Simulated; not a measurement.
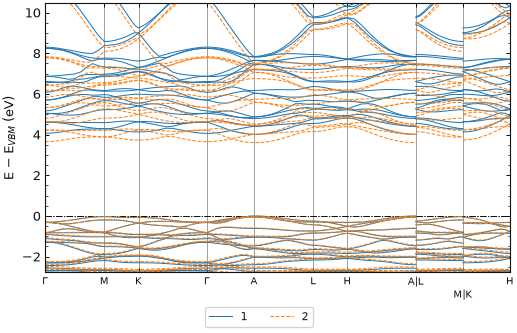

Band structures of TiO₂, space group P3_121 (No. 152), 9 atoms in the cell (a = 5.582 Å, c = 6.082 Å (hexagonal axes)), by two methods on the same cell. Each is counted from its own valence-band top.

Which curve is which? The methods: r2SCAN, RPBE.

Answer. 1 is r2SCAN; 2 is RPBE. r2SCAN gives a gap of 4.01 eV along the path and RPBE gives a gap of 3.60 eV along the path.

Settings. r2SCAN: built-in PAW, no spin polarisation, no spin-orbit coupling, 6×6×5 k mesh, 500 eV cutoff, Fermi-Dirac smearing of 0.05 eV. RPBE: built-in PAW, no spin polarisation, no spin-orbit coupling, 6×6×5 k mesh, 420 eV cutoff, Fermi-Dirac smearing of 0.05 eV.

Bands are joined in order of energy. The cell is at 4 GPa in RPBE and −1 GPa in r2SCAN. The PAW data sets were made with another functional. LDA, GGA and most meta-GGA functionals understate gaps. The usual form of TiO2 is rutile or anatase.

Wall time of the runs with 9 atoms in the input: RPBE band structure, 15 s; r2SCAN band structure, 27 s. They ran on 4 threads of Arm Neoverse V2. This isn't a like-for-like benchmark. The hosts were shared, so the times are rough. The program was a development build.
